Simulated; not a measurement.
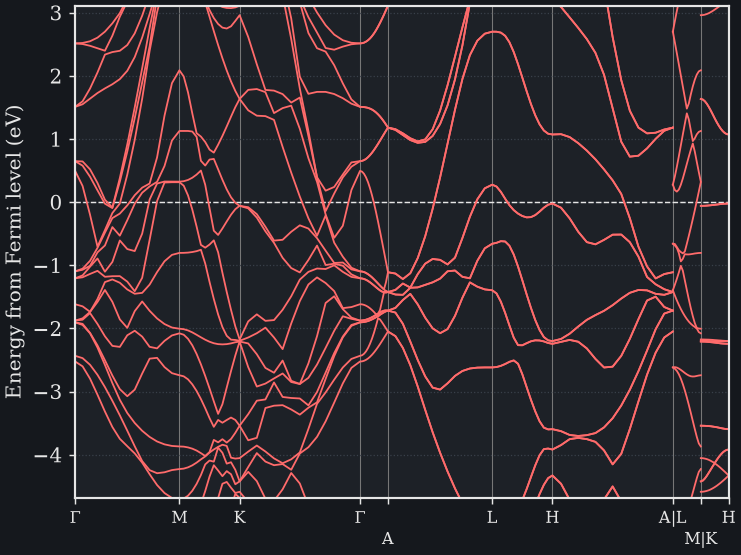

Band structure. Energies are counted from the Fermi level.

Question: Which of these calculations gave it?
A. rocksalt CoO, space group Fm-3m (No. 225), 2 atoms in the primitive cell (cubic a = 4.263 Å); revPBE
B. Re, space group P6_3/mmc, 4 atoms in the cell (a = 2.766 Å, c = 8.939 Å (hexagonal axes)); PBE
C. rocksalt RbH, space group Fm-3m (No. 225), 2 atoms in the primitive cell (cubic a = 6.037 Å); PBE0

Answer: B. A metal: bands cross the Fermi level along this path. A hexagonal (primitive) lattice: the path Γ–M–K–Γ–A–L–H–A|L–M|K–H runs through the special points of its Brillouin zone.

Method: PBE, built-in PAW, no spin polarisation, no spin-orbit coupling, 11×11×3 k mesh, 420 eV cutoff, Fermi-Dirac smearing of 0.05 eV.

Spin-orbit coupling is left out, which matters for Re. The cell is at 3 GPa in this functional. Bands are joined in order of energy, so crossings between the computed points show as kinks or gaps.

Timing: 3 timed runs behind this (inputs of 2 to 4 atoms) needed 3.4 to 44 s of wall time each, on 2 threads of various AMD EPYC, Arm Neoverse and Intel Xeon processors, plus one NVIDIA H100 GPU for one of the runs. The hosts were shared with other jobs. The program was a development build.
